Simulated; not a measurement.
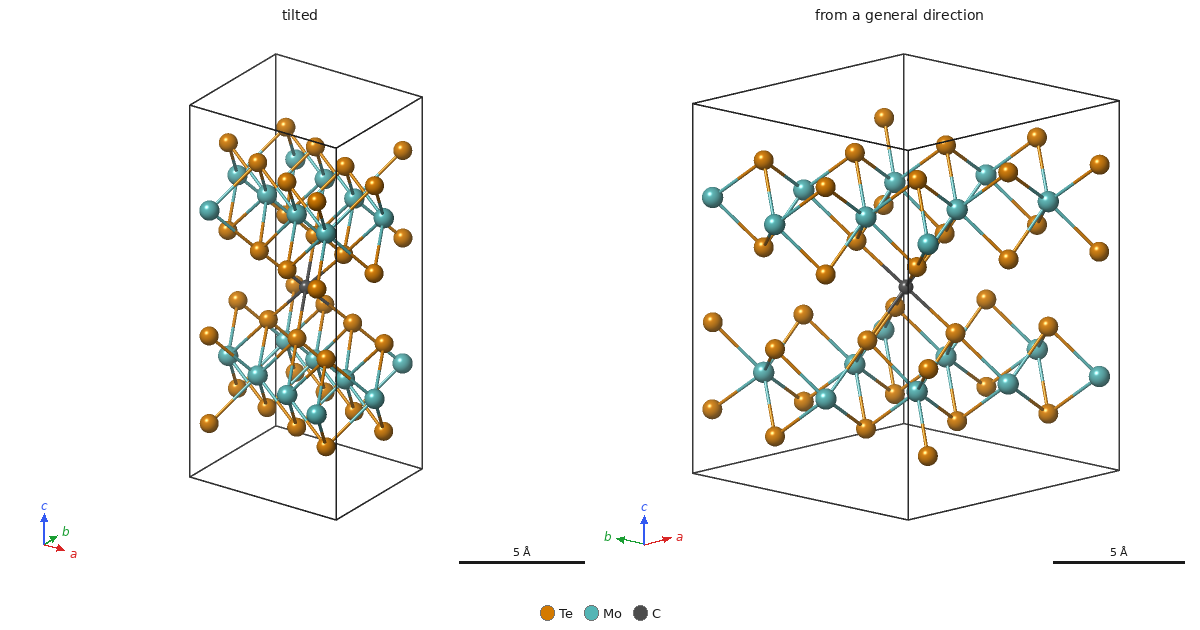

The crystal in a ball-and-stick representation, seen slightly off an axis and from a general direction. The outline marks the supercell. The host is Te$_{2}$Mo, in a cell of 42 sites, and the cell carries a charge of +2.

**What kind of defect was put in?**

An interstitial carbon atom. It is bonded to six Te in a distorted octahedral arrangement at about 2.6 Å.

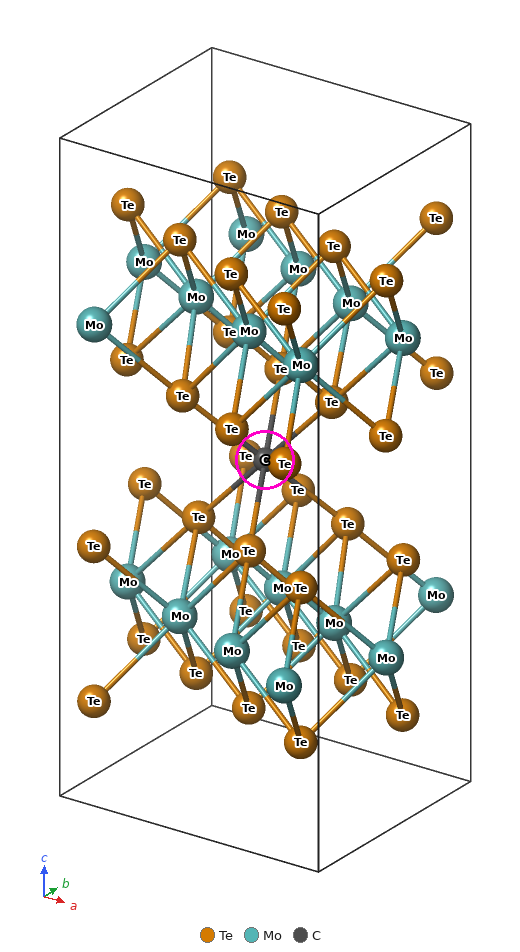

The same cell with a ring at the defect's site.

The atoms were relaxed in the host's cell with DFT PBE, scalar-relativistic, plane waves, PAW.

Run time: the PBE relaxation behind this (43 atoms in its input) needed 3.8 min (wall time) on 4 threads of Arm Neoverse V2, with a peak memory of 7.2 GiB. The machine was shared, and the program was a development build.
